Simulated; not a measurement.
A series of calculations on NbIr

### Relaxation

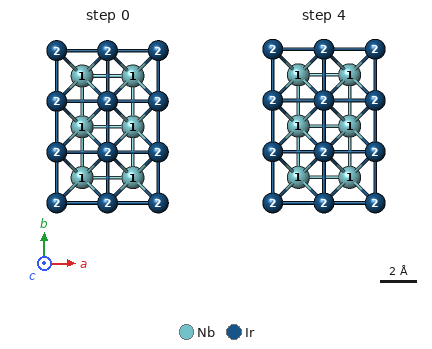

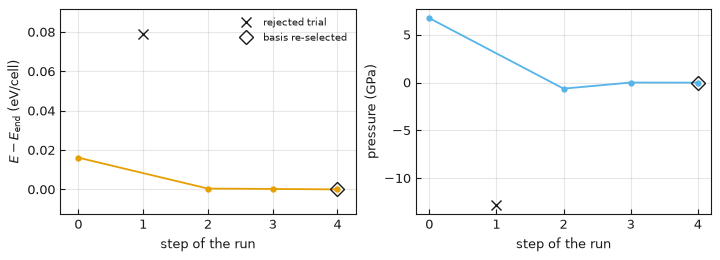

First and last geometry of a relaxation of a crystal of NbIr (set up in P4/mmm), with the history of the run. A ball-and-stick model of the cell of the calculation, repeated 2 × 3 × 1 with one cell outlined, seen along the c axis.

These are results of DFT PBE, scalar-relativistic, plane waves, PAW, not measurements.

The input:
```yaml
crystal:
  lattice:
    - [2.848, 0.0, 0.0]
    - [0.0, 2.848, 0.0]
    - [0.0, 0.0, 3.863]
  atoms:
    - { symbol: Nb, position: [0.5, 0.5, 0.5] }
    - { symbol: Ir, position: [0.0, 0.0, 0.0] }
basis:
  ecutwfc: 420
kpoints:
  mp_grid: { grid: [14, 14, 12] }
hamiltonian:
  xc: pbe
scf:
  occupations: { method: gaussian, width: 0.1 }
output:
  forces: true
  stress: true
  eigenvalues: true
relax:
  adjacent_minimum: "off"
  f_tol: 0.005
  max_steps: 80
  cell: { stress_tol: 0.05 }
```

**Read the history and describe the run.**

It converged. No atom moves by more than 0.005 Å relative to the cell. The drawn cell changes as follows: a = b 2.848 → 2.874 Å (+0.9 %), c 3.863 → 3.890 Å (+0.7 %); the volume changes by +2.5 %. Near-neighbour distances that change, for instance: Ir2–Ir2 2.848 → 2.874 Å, Nb1–Nb1 2.848 → 2.874 Å, Nb1–Ir2 2.790 → 2.813 Å. The space group stays P4/mmm (No. 123). Over 2 accepted moves (4 points after the start) the energy falls by 16.1 meV per cell of the calculation. All forces vanish by symmetry, so only the cell relaxes. The pressure goes from 6.74 to −0.01 GPa. The line search rejected the trial step at point 1 of the run, counted from 0. The SCF was repeated once at an unchanged geometry on a basis and grid sized afresh for the cell, which shifted the energy by 0.2 meV per cell of the calculation at most. The run took of the order of 50 core-seconds on a shared host.

### Relaxation

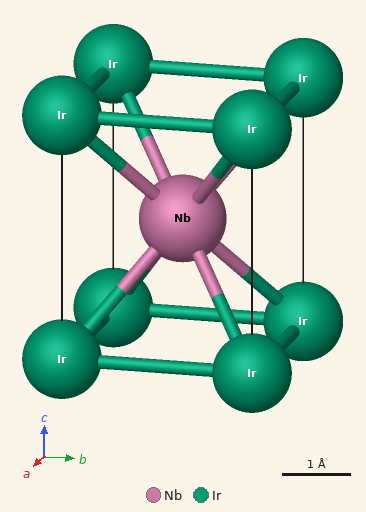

Solid NbIr (set up in P4/mmm), before the relaxation. The picture is a ball-and-stick view of the cell of the calculation, seen slightly off an axis.

Case: uniaxial strain along c of -4.0 %; a, b and atoms relaxed.

Computed with DFT PBE, scalar-relativistic, plane waves, PAW.

Input
```yaml
crystal:
  lattice:
    - [2.9023271786, 0.0, 0.0]
    - [0.0, 2.9023271786, 0.0]
    - [0.0, 0.0, 3.7340969002]
  atoms:
    - { symbol: Nb, position: [0.5, 0.5, 0.5] }
    - { symbol: Ir, position: [0.0, 0.0, 0.0] }
basis:
  ecutwfc: 420
kpoints:
  mp_grid: { grid: [14, 14, 12] }
hamiltonian:
  xc: pbe
scf:
  occupations: { method: gaussian, width: 0.1 }
output:
  forces: true
  stress: true
  eigenvalues: true
relax:
  adjacent_minimum: "off"
  f_tol: 0.008
  max_steps: 40
  cell: { stress_tol: 0.05, fix: [c, angles] }
```

What does the optimiser find from here?

The energy falls by 2.3 meV per cell of the calculation in 2 accepted moves (4 points after the start). All forces vanish by symmetry, so only the cell relaxes. Pressure: 6.54 GPa at the start and 4.12 GPa at the end. The line search rejected the trial step at point 1 of the run, counted from 0. At 1 point the geometry stayed and the basis and grid were re-selected for the new cell (energy shift of 0.1 meV per cell of the calculation at most each time). The atoms keep their places relative to the cell (all moves are under 0.005 Å). Cell: a = b 2.902 → 2.915 Å (+0.5 %), c unchanged at 3.734 Å. Volume +0.9 %. Among the contacts that change: Ir2–Ir2 2.902 → 2.915 Å, Nb1–Nb1 2.902 → 2.915 Å, Nb1–Ir2 2.774 → 2.781 Å. The space group stays P4/mmm (No. 123).

### Series

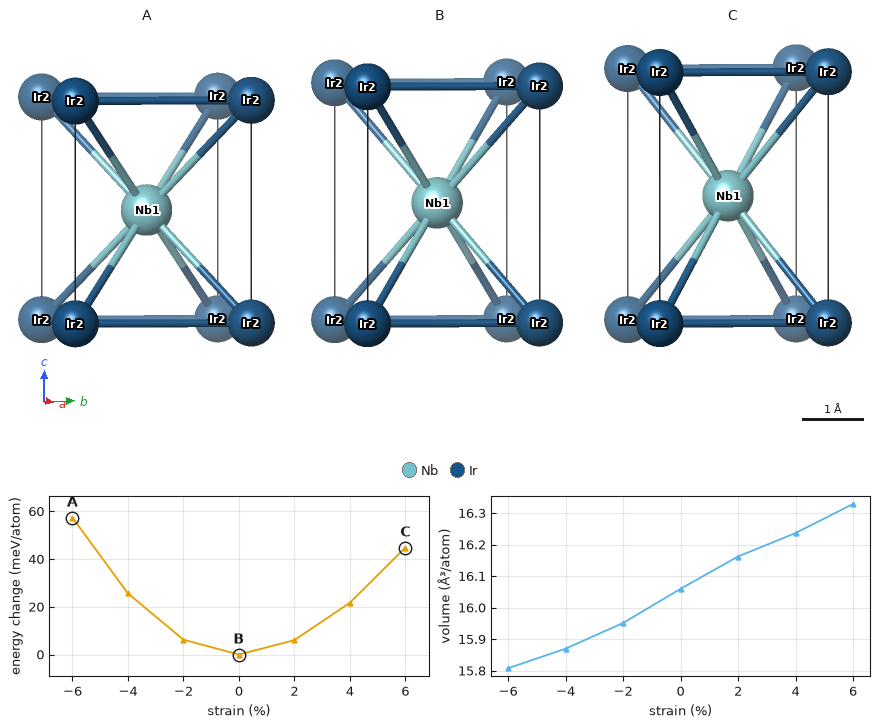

Members of a series of calculations on solid NbIr (set up in P4/mmm), marked on the first curve. Style: ball-and-stick. Shown: the cell of the calculation, from a free direction.

Level of theory: DFT PBE, scalar-relativistic, plane waves, PAW. Settings: plane-wave cutoff 420 eV; k-point mesh 14 × 14 × 12; occupations gaussian; smearing width 0.1 eV; no spin polarisation.

### Which kind of strain is it, and how does the structure respond?

Uniaxial strain along c; a, b and atoms relaxed. A (strain −6.0 %): energy change 57.3 meV/atom, volume 15.81 Å³ per atom. B (strain 0.0 %): energy change 0.0 meV/atom, volume 16.06 Å³ per atom. C (strain 6.0 %): energy change 44.8 meV/atom, volume 16.33 Å³ per atom. The rest compares A with C. Cell: a = b 2.941 → 2.814 Å (−4.3 %), c 3.656 → 4.123 Å (+12.8 %). Volume +3.3 %. Among the bonded contacts that change: Nb–Nb 2.941 → 2.814 Å, Ir–Ir 2.941 → 2.814 Å, Ir–Nb 2.769 → 2.865 Å.
